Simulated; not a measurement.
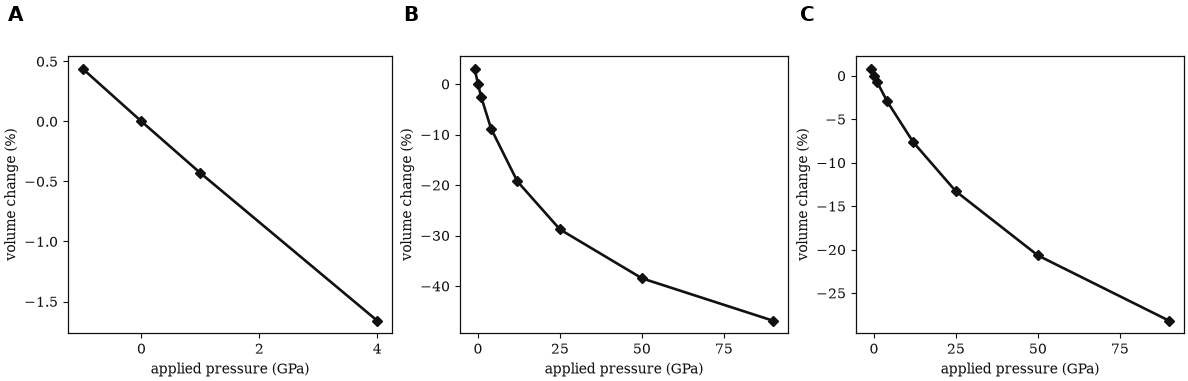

Each panel shows the volume change against applied pressure for one of these solids: LiPb, Pm-3m (No. 221), 22.3 Å³/atom; Sb₂Ru, Pnnm (No. 58), 21.5 Å³/atom; Ta₂Ni, I4/mcm (No. 140), 15.5 Å³/atom.

Method: volume, enthalpy and cell of a crystal along a series of hydrostatic pressures at zero temperature, keeping its symmetry; changes are against the given cell; the k mesh follows the cell and the gap; plane waves with PAW datasets, Γ-centred k mesh; energies extrapolated to zero smearing. Level: r2SCAN, no spin polarisation.

> Match the panels to the solids.

A is Ta₂Ni (volume change from −1.66 % to 0.44 %); B is LiPb (volume change from −46.86 % to 3.06 %); C is Sb₂Ru (volume change from −28.18 % to 0.83 %).

For LiPb, limits of the calculation: far from the equilibrium volume; structure snapped to symmetry.

For Sb₂Ru, limits of the calculation: a crossing between the sampled k points may be missed; far from the equilibrium volume; narrow smearing for a metal.

For Ta₂Ni, limits of the calculation: no spin polarisation, a magnetic state may lie lower.

Run times: 20 timed runs behind this (inputs of 2 to 6 atoms) took 34 s to 9.2 min of wall time each (median 1.9 min), on 1 to 2 threads of various AMD EPYC and Arm Neoverse processors. The hosts were shared, so the times are rough. The program was a development build.
